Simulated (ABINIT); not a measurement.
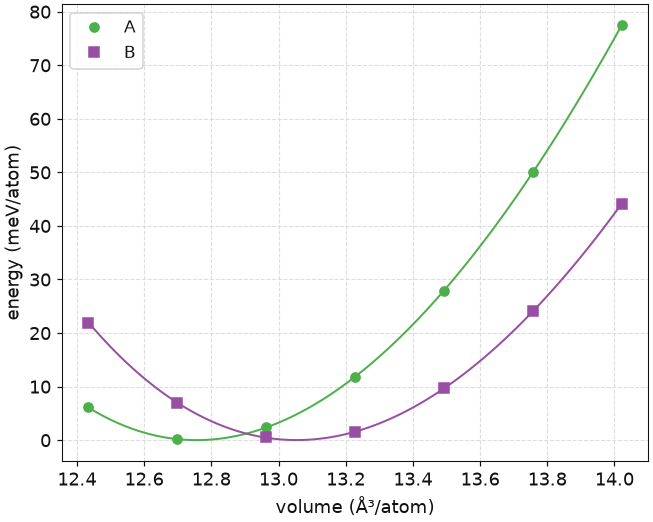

The figure compares two calculations of the energy against volume, each curve from its own zero. The first is for ZrC, space group Fm-3m (No. 225).

The cell holds 2 atoms.

Computed with ABINIT 10.8.3: plane-wave DFT, no spin polarisation; energies at scaled volumes of the given cell, shape and fractions fixed, counted from the fit's minimum, third-order Birch-Murnaghan fit. Level: PBE with D3(BJ).

k mesh 10×10×10; occupations Fermi–Dirac; smearing width 0.05 eV; potentials JTH PAW PBE v2.0; wave cutoff 517 eV; program settings ecut fine grid 1034.03 eV.

In the second, the level changes from PBE with D3(BJ) to PBE.

Which of A and B is the second calculation, and what did the change do?

Answer. B. The equilibrium volume rises from 12.76 to 13.05 Å³/atom (+2.3 %) and the bulk modulus falls from 230 to 221 GPa (−3.9 %).

For both, limits of the calculation: pressures at fixed basis lie under the slope of the energies.

V0 and the bulk modulus come from third-order Birch–Murnaghan fits.

Wall time of the runs with 2 atoms in the input: PBE equation of state, 61 s; PBE+D3(BJ) equation of state, 62 s. They ran on one thread of Intel Xeon 6975P-C (Granite Rapids). The times give a sense of scale, and aren't a controlled comparison. The hosts were shared with other jobs, which can slow a run.
